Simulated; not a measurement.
System: Ca.

Input file:

```
crystal:
  lattice:
    - [-1.9957135922, 1.9957135922, 2.8219390194]
    - [1.9957135922, -1.9957135922, 2.8219390194]
    - [1.9957135922, 1.9957135922, -2.8219390194]
  atoms:
    - { symbol: Ca, position: [0.0, 0.0, 0.0] }
basis:
  ecutwfc: 420
kpoints:
  mp_grid: { grid: [16, 16, 16] }
hamiltonian:
  xc: pbesol
scf:
  occupations: { method: gaussian, width: 0.15 }
output:
  forces: true
  stress: true
  eigenvalues: true
  write_density: true
  write_potential: true
  elf: true
  volumetric_format: npy
```

Launched as:

```sh
dft run input.yaml --threads 1 --pin off --max-ram 2560MiB --backend cpu --events-out ev --progress --plain --runs-dir out
```

Below, planes, directions and counts refer to the conventional cell (a = 5.64 Å, b = 5.64 Å, c = 5.64 Å, α = 90.00°, β = 90.00°, γ = 90.00°).

Space group Fm-3m (the run itself found I4/mmm).

Level of theory: DFT PBEsol, scalar-relativistic, plane waves, PAW.

### Predict the valence pseudo-density and electron localisation function between the atoms.

Ca–Ca (3.99 Å): ρ at the midpoint is about 0.05 e/Å³; the ELF is about 0.40 at the midpoint: no localised pair shows between them.

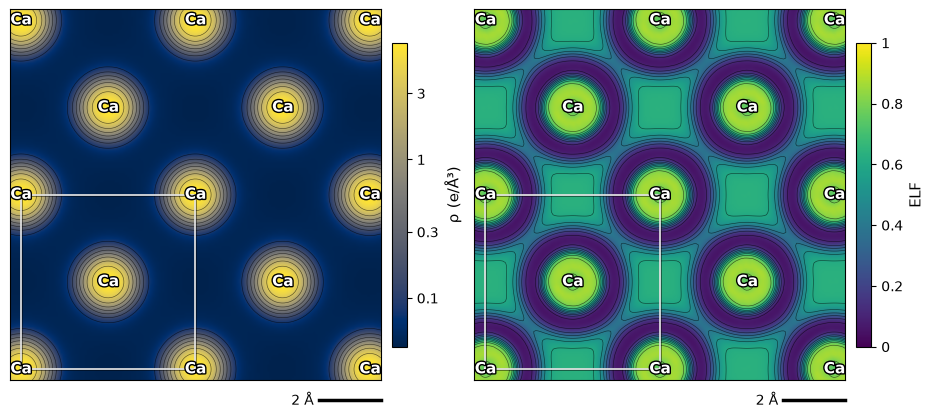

Computed valence pseudo-density and electron localisation function on the (010) plane of the conventional cell, in this order. 

In a PAW calculation such maps are meaningful between the atoms, not at the nuclei.

Run time: a run of the PBEsol single point behind this needed 12 s of wall time on one thread of Arm Neoverse V1, with a peak memory of 0.4 GiB. The host was shared, so the time is rough. The program was a development build.
